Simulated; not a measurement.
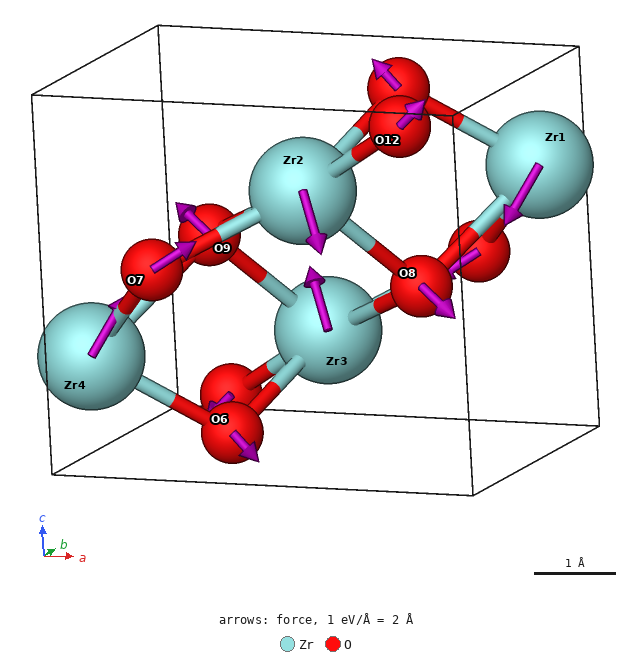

Starting geometry of solid ZrO$_{2}$ (set up in P2_1/c) with the computed forces as purple arrows. The picture is a ball-and-stick view of the cell of the calculation, seen slightly off an axis.

Case: film's bulk on the substrate's plane, third vector and atoms relaxed.

Theory: DFT PBE, scalar-relativistic, plane waves, PAW. (plane-wave cutoff 420 eV; k-point mesh 5 × 5 × 6; occupations gaussian; smearing width 0.02 eV; no spin polarisation; cell relaxed at fixed a, b, gamma; force threshold 0.01 eV/Å; at most 50 steps)

> What follows when this structure is relaxed?

It isn't relaxed: the largest force vector, on Zr atoms, is 0.45 eV/Å. The final displacements follow the starting forces only in part (cosine between the two patterns 0.60). After 7 accepted moves (10 points after the start) the energy has fallen by 8.2 meV per atom. The largest force component goes from 0.37 to 0.0018 eV/Å. The pressure goes from −4.57 to −6.07 GPa. The line search rejected the trial step at point 1 of the run, counted from 0. The SCF was repeated twice at an unchanged geometry on a basis and grid sized afresh for the cell, which shifted the energy by 0.7 meV per atom at most. The largest moves relative to the cell, 0.059 Å, are those of O atoms. By element the largest moves are O 0.059 Å, Zr 0.053 Å. The drawn cell changes as follows: a = b unchanged at 5.470 Å, c 5.015 → 5.071 Å (+1.1 %), α 100.2° → 99.7°; the volume changes by +1.3 %. Some distances before and after: O–Zr 2.349 → 2.452 Å, Zr–Zr 3.303 → 3.388 Å, Zr–Zr 3.545 → 3.488 Å, O–Zr 2.060 → 2.089 Å. Bond angles that change, for instance: Zr–O–Zr 112.0° → 109.5°, Zr–O–Zr 106.4° → 108.7°, Zr–O–Zr 102.2° → 104.4°. The space group stays P2_1/c (No. 14). The run took 61 s on 8 threads of Intel(R) Xeon(R) Processor @ 2.70GHz, on a shared host, peak memory 0.97 GiB.
